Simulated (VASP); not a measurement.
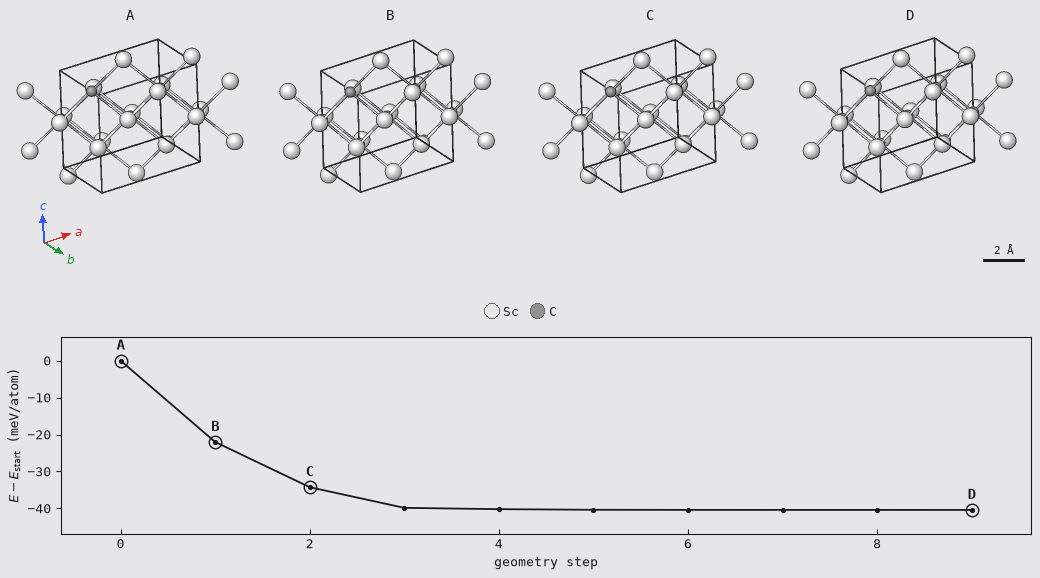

Frames of a relaxation of crystalline Sc2C (set up in P-1), marked on the history of the run. The picture is a ball-and-stick view of the conventional cell (2 times the calculation's cell), seen from a free direction. Lengths and directions refer to the drawn axes.

The run lets cell and atoms move, from a strained start.

The calculation used Kohn-Sham DFT of a periodic cell, LDA, VASP PAW LDA potentials, soft in VASP 6.6.1.

The input:
```python
from ase.calculators.vasp import Vasp
from ase.io import read

atoms = read('POSCAR')
atoms.set_initial_magnetic_moments([[0.354, 0.354, 0.0], [0.354, 0.354, 0.0], [0.0, 0.0, 0.0]])
calc = Vasp(
    directory='calc',
    xc='lda',
    pp='LDA',
    setups={'base': 'minimal', 'C': '_s'},
    prec='Accurate',
    encut=480,
    ediff=1e-06,
    ismear=-1,
    sigma=0.05,
    lreal=False,
    lasph=True,
    nelm=80,
    algo='Normal',
    isif=3,
    lwave=False,
    lcharg=False,
    lnoncollinear=True,
    lorbit=11,
    lmaxmix=4,
    ibrion=2,
    nsw=60,
    ediffg=-0.01,
    kpts=[7, 7, 4],
    gamma=True,
)
atoms.calc = calc

print('energy (eV):', atoms.get_potential_energy())
print('free energy (eV):', atoms.get_potential_energy(force_consistent=True))
print('forces (eV/A):')
print(atoms.get_forces())
print('stress (eV/A^3, Voigt):', atoms.get_stress())
print('Fermi level (eV):', calc.get_fermi_level())
print('cell (A, degrees):', atoms.cell.cellpar())
print('volume (A^3):', atoms.get_volume())
print('scaled positions:')
print(atoms.get_scaled_positions())
```

Launched with:
```bash
python run.py
```

> What happens along the run?

The largest moves relative to the cell, 0.018 Å, are those of Sc atoms. C stays in place. The drawn cell changes as follows: a 5.917 → 5.643 Å (−4.6 %), b 3.332 → 3.255 Å (−2.3 %), c 5.519 → 5.572 Å (+1.0 %), α 89.6° → 89.8°, β 92.4° → 90.9°, γ 89.8° → 90.0°; the volume changes by −5.9 %. Some distances before and after: Sc–Sc 3.399 → 3.257 Å, Sc–Sc 3.170 → 3.074 Å, Sc–Sc 3.332 → 3.255 Å, C–Sc 2.296 → 2.238 Å. Among the angles between lasting bonds that change: Sc–C–Sc 83.7° → 86.6°, Sc–C–Sc 96.3° → 93.4°, C–Sc–C 95.8° → 93.4°. The space group stays P-1 (No. 2). The energy falls by 40.4 meV per atom in 9 geometry steps. The largest force component goes from 0.31 to 0.0062 eV/Å. The pressure goes from −6.15 to 0.00 GPa. From step 0 to 1: Sc atoms move most (0.02 Å), volume −9.8 %, energy −22.0 meV per atom. From step 1 to 2: volume +3.9 %, energy −12.2 meV per atom. From step 2 to 9: volume +0.5 %, energy −6.2 meV per atom.

The LDA cell relaxation behind this (3 atoms in its input) took 17 min of wall time on one MPI rank of AMD EPYC 9R45 (Zen 5). The host was shared, so the time is rough.
